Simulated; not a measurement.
System: BN.

```yaml
crystal:
  lattice:
    - [2.55394, 0.00000, 0.00000]
    - [0.00000, 4.42355, 0.00000]
    - [0.00000, 0.00000, 4.22685]
  atoms:
    - { symbol: B, position: [0.50000, 0.19832, 0.99972] }
    - { symbol: B, position: [0.00000, 0.69832, 0.99972] }
    - { symbol: B, position: [0.00000, 0.30168, 0.49972] }
    - { symbol: B, position: [0.50000, 0.80168, 0.49972] }
    - { symbol: N, position: [0.50000, 0.13276, 0.62528] }
    - { symbol: N, position: [0.00000, 0.63276, 0.62528] }
    - { symbol: N, position: [0.00000, 0.36724, 0.12528] }
    - { symbol: N, position: [0.50000, 0.86724, 0.12528] }
```

Space group Cmc2₁; a cell that goes back to a database of computed crystals (as listed there, or changed since), not necessarily the ambient phase; not relaxed (largest force 1.9 eV/Å).

These are results of DFT PBE, scalar-relativistic, plane waves, PAW, not measurements.

Predict the valence pseudo-density and electron localisation function between the atoms.

B–N (1.56 Å): ρ at the midpoint is about 1.4 e/Å³; the ELF peaks at about 0.95 between the atoms, as expected for a polar covalent bond.
B–N (1.61 Å): the density is about 1.3 e/Å³ at the midpoint; the ELF peaks at about 0.95 between the atoms (a polar covalent bond).

Does the calculation give a band gap?

It is gapped, with a Kohn–Sham gap of 4.9 eV at the computed k-points (the band edges may lie off the mesh, which would make the gap smaller).

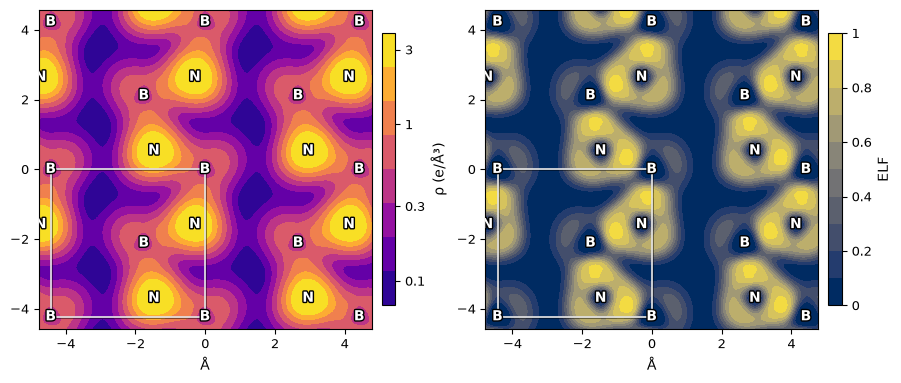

Computed valence pseudo-density and electron localisation function on the (100) plane of the conventional cell, in this order. 

The density is the valence pseudo-density of a PAW calculation; it isn't the true density close to the nuclei.

Cost: the PBE single point behind this (4 atoms in its input) needed 4.6 s of wall time on 2 threads of Intel Xeon Platinum 8259CL (Skylake/Cascade Lake), with a peak memory of 0.4 GiB. Command: `dft run input.yaml --threads 2 --pin off --max-ram 5120MiB --backend cpu --events-out ev --progress --plain --runs-dir out`. The host was shared with other jobs. The program was a development build.
